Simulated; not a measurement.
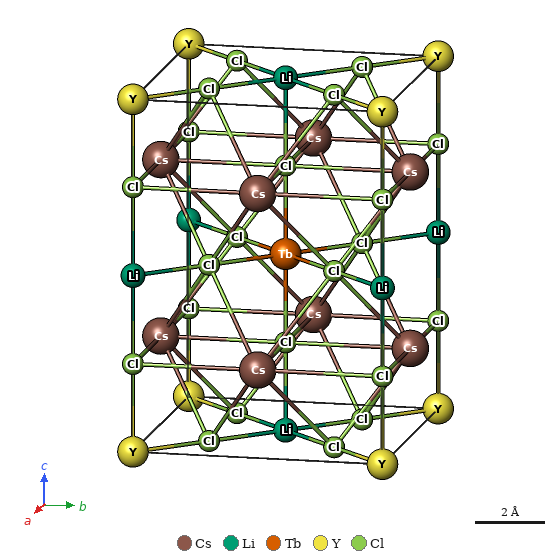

This ball-and-stick model is shown slightly off an axis. The supercell is outlined; an atom on or near a face, edge or corner is repeated at each equivalent position. The host is Cs$_{2}$LiYCl$_{6}$, in a cell of 20 sites, and the cell is neutral.

Q: Spot the defect.

A: Terbium on an yttrium site (a substitutional impurity). It is bonded to six Cl in an octahedral arrangement at about 2.7 Å.

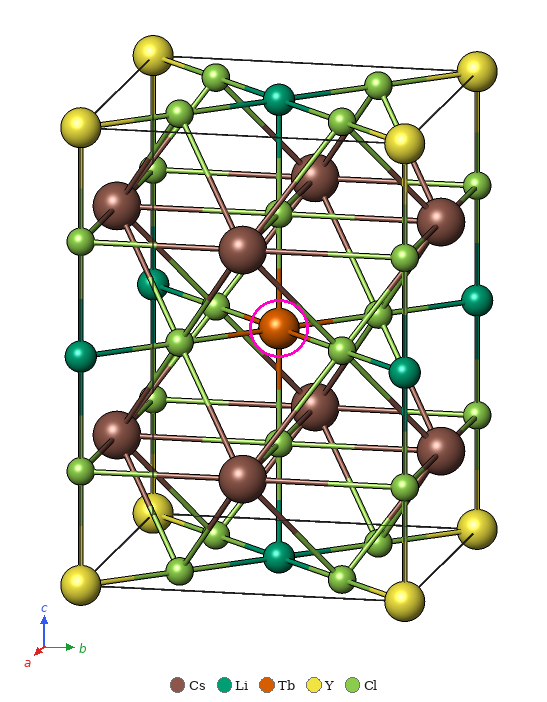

The same cell with a ring at the defect's site.

The atoms were relaxed in the host's cell with DFT PBE+U, scalar-relativistic, plane waves, PAW.

A run of the PBE+U relaxation behind this (20 atoms in its input) took 8.5 s of wall time on 8 threads of Arm Neoverse V1, with a peak memory of 1.1 GiB. The machine was shared, so the time is rough. The program was a development build.
